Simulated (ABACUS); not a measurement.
## TaC: band-structure run (part 2 of 3)

The same run, continued: TaC (Fm-3m, 2 atoms in the cell); Kohn-Sham DFT of a periodic cell, PBE, spin-orbit coupling, PseudoDojo NC FR 0.4 PBE standard, no spin polarisation (ABACUS 3.10.1); cutoff 1360.57 eV, 6×6×6 k-mesh, fermi-dirac of 0.05 eV. The structure derives from an entry of the Crystallography Open Database. It belongs to a series of runs on one base structure; here: spin_orbit = on.

Geometry of the input (Å; fractional positions):
```
0.0000  2.2230  2.2230
2.2230  0.0000  2.2230
2.2230  2.2230  0.0000
Ta 0.0000  0.0000  0.0000
C  0.5000  0.5000  0.5000
```

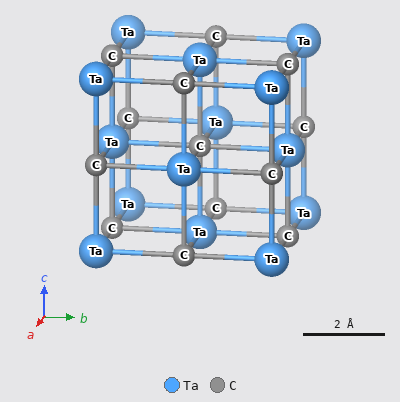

The structure as given in the input (ball-and-stick view of the cell 4 times as large as that of the calculation, set on its symmetry axes, seen slightly off an axis). An atom can appear more than once, as a periodic image.

**Output, continued**
```
%%%%%%%%%%%%%%%%%%%%%%%%%%%%%%%%%%%%%%%%%%%%%%%%%%%%%%%%%%%%%%%%%%%%%%%%%%%%%%%%%%%%%%%%%%%%%%%%%%%%%%%%%%
 Warning: the number of valence electrons in pseudopotential > 5 for Ta: [Xe] 4f14 5d3 6s2
 Pseudopotentials with additional electrons can yield (more) accurate outcomes, but may be less efficient.
 If you're confident that your chosen pseudopotential is appropriate, you can safely ignore this warning.
%%%%%%%%%%%%%%%%%%%%%%%%%%%%%%%%%%%%%%%%%%%%%%%%%%%%%%%%%%%%%%%%%%%%%%%%%%%%%%%%%%%%%%%%%%%%%%%%%%%%%%%%%%

 SETUP THE PLANE WAVE BASIS
 energy cutoff for charge/potential (unit:Ry) = 400
            fft grid for charge/potential = [ 40, 40, 40 ]
                        fft grid division = [ 5, 5, 5 ]
        big fft grid for charge/potential = [ 8, 8, 8 ]
                                     nbxx = 128
                                     nrxx = 16000

 SETUP PLANE WAVES FOR CHARGE/POTENTIAL
                    number of plane waves = 19987
                         number of sticks = 967

 PARALLEL PW FOR CHARGE/POTENTIAL
     PROC   COLUMNS(POT)             PW
        1            241           4997
        2            241           4997
        3            244           4996
        4            241           4997
 --------------- sum -------------------
        4            967          19987
                            number of |g| = 240
                                  max |g| = 36.1716
                                  min |g| = 0.151769

----------- Double Check Mixing Parameters Begin ------------
mixing_type: broyden
mixing_beta: 0.4
mixing_gg0: 1
mixing_gg0_min: 0.1
mixing_beta_mag: 1.6
mixing_gg0_mag: 0
mixing_ndim: 8
----------- Double Check Mixing Parameters End ------------

 SETUP K-POINTS
                                    nspin = 4
                   Input type of k points = Monkhorst-Pack(Gamma)
                                   nkstot = 216
K-POINTS DIRECT COORDINATES
 KPOINTS    DIRECT_X    DIRECT_Y    DIRECT_Z  WEIGHT
       1  0.00000000  0.00000000  0.00000000  0.0046
       2  0.16666667  0.00000000  0.00000000  0.0046
       3  0.33333333  0.00000000  0.00000000  0.0046
       4  0.50000000  0.00000000  0.00000000  0.0046
       5  0.66666667  0.00000000  0.00000000  0.0046
       6  0.83333333  0.00000000  0.00000000  0.0046
       7  0.00000000  0.16666667  0.00000000  0.0046
       8  0.16666667  0.16666667  0.00000000  0.0046
       9  0.33333333  0.16666667  0.00000000  0.0046
      10  0.50000000  0.16666667  0.00000000  0.0046
      11  0.66666667  0.16666667  0.00000000  0.0046
      12  0.83333333  0.16666667  0.00000000  0.0046
      13  0.00000000  0.33333333  0.00000000  0.0046
      14  0.16666667  0.33333333  0.00000000  0.0046
      15  0.33333333  0.33333333  0.00000000  0.0046
      16  0.50000000  0.33333333  0.00000000  0.0046
      17  0.66666667  0.33333333  0.00000000  0.0046
      18  0.83333333  0.33333333  0.00000000  0.0046
      19  0.00000000  0.50000000  0.00000000  0.0046
      20  0.16666667  0.50000000  0.00000000  0.0046
      21  0.33333333  0.50000000  0.00000000  0.0046
      22  0.50000000  0.50000000  0.00000000  0.0046
      23  0.66666667  0.50000000  0.00000000  0.0046
      24  0.83333333  0.50000000  0.00000000  0.0046
      25  0.00000000  0.66666667  0.00000000  0.0046
      26  0.16666667  0.66666667  0.00000000  0.0046
      27  0.33333333  0.66666667  0.00000000  0.0046
      28  0.50000000  0.66666667  0.00000000  0.0046
      29  0.66666667  0.66666667  0.00000000  0.0046
      30  0.83333333  0.66666667  0.00000000  0.0046
[... 186 further k points ...]

           k-point number in this process = 216
       minimum distributed K point number = 216

[... K-POINTS CARTESIAN COORDINATES: 216 rows ...]

[... K-POINTS DIRECT COORDINATES: 216 rows ...]

 SETUP PLANE WAVES FOR WAVE FUNCTIONS
     energy cutoff for wavefunc (unit:Ry) = 100
              fft grid for wave functions = [ 40, 40, 40 ]
                    number of plane waves = 3527
                         number of sticks = 313

 PARALLEL PW FOR WAVE FUNCTIONS
     PROC   COLUMNS(POT)             PW
        1             79            882
        2             79            882
        3             78            881
        4             77            882
 --------------- sum -------------------
        4            313           3527

 SET NONLOCAL PSEUDOPOTENTIAL PROJECTORS
 SET NONLOCAL PSEUDOPOTENTIAL PROJECTORS
 max number of nonlocal projetors among all species is 14

 -------------------------------------------
 SELF-CONSISTENT
 -------------------------------------------

 SETUP SEARCHING RADIUS FOR PROGRAM TO SEARCH ADJACENT ATOMS
                  longest orb rcut (Bohr) = 7
   longest nonlocal projector rcut (Bohr) = 2.3
                     search radius (Bohr) = 18.6
              searching radius is (Bohr)) = 18.6
         searching radius unit is (Bohr)) = 1.89
                         PeriodicBoundary = 1
                        Radius(unit:lat0) = 9.84
                                   glayer = [ 5, 5, 5 ]
                             glayer_minus = [ 4, 4, 4 ]

Find the coordinate range of the input atom(unit:lat0).
                                  min_tau = [ -17.8, -17.8, -17.8 ]
                                  max_tau = [ 20, 20, 20 ]
                                BoxNumber = [ 9, 9, 9 ]

 SETUP EXTENDED REAL SPACE GRID FOR GRID INTEGRATION
                          real space grid = [ 40, 40, 40 ]
                 big cell numbers in grid = [ 8, 8, 8 ]
             meshcell numbers in big cell = [ 5, 5, 5 ]
                        extended fft grid = [ 12, 12, 12 ]
                dimension of extened grid = [ 33, 33, 33 ]
                            UnitCellTotal = 125
              Atom number in sub-FFT-grid = 2
    Local orbitals number in sub-FFT-grid = 78
                                ParaV.nnr = 142192
                                 init_chg = atomic

 LCAO ALGORITHM --------------- ION=   1  ELEC=   1--------------------------------
total magnetism (Bohr mag/cell)	1.39207e-15	3.34695e-16	5.88149e-15
       absolute magnetism (Bohr mag/cell) = 7.46043e-15

 Density error is 0.144870783812
----------------------------------------------------------
     Energy           Rydberg                 eV
----------------------------------------------------------
 E_KohnSham     -142.3448044120      -1936.7004206986
 E_Harris       -144.4429192742      -1965.2467378835
 E_Fermi        1.4868469114         20.2295900484
----------------------------------------------------------

 LCAO ALGORITHM --------------- ION=   1  ELEC=   2--------------------------------
total magnetism (Bohr mag/cell)	1.59001e-15	2.76088e-16	-1.13947e-16
       absolute magnetism (Bohr mag/cell) = 3.78297e-15

 Density error is 0.0277343240033
----------------------------------------------------------
     Energy           Rydberg                 eV
----------------------------------------------------------
 E_KohnSham     -142.4699160022      -1938.4026512111
 E_Harris       -142.4590367645      -1938.2546315886
 E_Fermi        1.4728758641         20.0395041987
----------------------------------------------------------

 LCAO ALGORITHM --------------- ION=   1  ELEC=   3--------------------------------
total magnetism (Bohr mag/cell)	6.58036e-16	9.63785e-17	4.78047e-15
       absolute magnetism (Bohr mag/cell) = 5.93598e-15

 Density error is 0.0169208402623
----------------------------------------------------------
     Energy           Rydberg                 eV
----------------------------------------------------------
 E_KohnSham     -142.4711419808      -1938.4193315063
 E_Harris       -142.5676718152      -1939.7326872804
 E_Fermi        1.4697236243         19.9966157763
----------------------------------------------------------

 LCAO ALGORITHM --------------- ION=   1  ELEC=   4--------------------------------
total magnetism (Bohr mag/cell)	7.99412e-16	-7.24966e-16	1.79504e-15
       absolute magnetism (Bohr mag/cell) = 3.85987e-15

 Density error is 0.00194531713535
----------------------------------------------------------
     Energy           Rydberg                 eV
----------------------------------------------------------
 E_KohnSham     -142.4712417273      -1938.4206886271
 E_Harris       -142.4335424930      -1937.9077642305
 E_Fermi        1.4660233909         19.9462715168
----------------------------------------------------------

 LCAO ALGORITHM --------------- ION=   1  ELEC=   5--------------------------------
total magnetism (Bohr mag/cell)	-2.72596e-15	-7.78491e-17	7.78737e-15
       absolute magnetism (Bohr mag/cell) = 9.65847e-15

 Density error is 0.000960162782069
----------------------------------------------------------
     Energy           Rydberg                 eV
----------------------------------------------------------
 E_KohnSham     -142.4712509671      -1938.4208143407
 E_Harris       -142.4704038189      -1938.4092882984
 E_Fermi        1.4669928690         19.9594619439
----------------------------------------------------------

 LCAO ALGORITHM --------------- ION=   1  ELEC=   6--------------------------------
total magnetism (Bohr mag/cell)	-1.0739e-15	1.24676e-15	-4.52544e-15
       absolute magnetism (Bohr mag/cell) = 5.95954e-15

 Density error is 7.87849703239e-05
----------------------------------------------------------
     Energy           Rydberg                 eV
----------------------------------------------------------
 E_KohnSham     -142.4712510124      -1938.4208149574
 E_Harris       -142.4701310481      -1938.4055770605
 E_Fermi        1.4670424593         19.9601366547
----------------------------------------------------------

 LCAO ALGORITHM --------------- ION=   1  ELEC=   7--------------------------------
total magnetism (Bohr mag/cell)	6.05996e-16	1.40721e-15	-4.03205e-16
       absolute magnetism (Bohr mag/cell) = 5.64319e-15

 Density error is 1.53659077542e-05
----------------------------------------------------------
     Energy           Rydberg                 eV
----------------------------------------------------------
 E_KohnSham     -142.4712510204      -1938.4208150654
 E_Harris       -142.4715610141      -1938.4250327470
 E_Fermi        1.4670773242         19.9606110156
----------------------------------------------------------

 LCAO ALGORITHM --------------- ION=   1  ELEC=   8--------------------------------
total magnetism (Bohr mag/cell)	-4.14191e-16	3.78856e-16	4.5742e-15
       absolute magnetism (Bohr mag/cell) = 5.69097e-15

 Density error is 3.62053645031e-06
----------------------------------------------------------
     Energy           Rydberg                 eV
----------------------------------------------------------
 E_KohnSham     -142.4712510210      -1938.4208150745
 E_Harris       -142.4713027967      -1938.4215195186
 E_Fermi        1.4670734362         19.9605581164
----------------------------------------------------------

 LCAO ALGORITHM --------------- ION=   1  ELEC=   9--------------------------------
total magnetism (Bohr mag/cell)	-1.24939e-16	1.33551e-15	4.42663e-16
       absolute magnetism (Bohr mag/cell) = 4.20455e-15

 Density error is 1.57529533276e-07
----------------------------------------------------------
     Energy           Rydberg                 eV
----------------------------------------------------------
 E_KohnSham     -142.4712510209      -1938.4208150720
 E_Harris       -142.4712477411      -1938.4207704483
 E_Fermi        1.4670719333         19.9605376683
----------------------------------------------------------

 LCAO ALGORITHM --------------- ION=   1  ELEC=  10--------------------------------
total magnetism (Bohr mag/cell)	-4.09157e-16	1.53681e-15	-4.32398e-15
       absolute magnetism (Bohr mag/cell) = 5.26073e-15

 Density error is 7.55145814247e-08
----------------------------------------------------------
     Energy           Rydberg                 eV
----------------------------------------------------------
 E_KohnSham     -142.4712510211      -1938.4208150748
 E_KS(sigma->0) -142.4708491957      -1938.4153479604
 E_Harris       -142.4712495135      -1938.4207945633
 E_band         -4.8452533347        -65.9230536060
 E_one_elec     -8.3187700922        -113.1826736065
 E_Hartree      14.3446671846        195.1692096237
 E_xc           -34.0517504768       -463.2978333586
 E_Ewald        -114.4445939859      -1557.0985835045
 E_entropy(-TS) -0.0008036507        -0.0109342289
 E_descf        0.0000000000         0.0000000000
 E_exx          0.0000000000         0.0000000000
 E_Fermi        1.4670720041         19.9605386323
----------------------------------------------------------

 charge density convergence is achieved
 final etot is -1938.4208151 eV
 EFERMI = 19.960538632 eV
```

The PBE band structure with spin-orbit coupling behind this (2 atoms in its input) needed 19 s of wall time on 4 MPI ranks of Intel Xeon 6975P-C (Granite Rapids). The host was shared with other jobs.
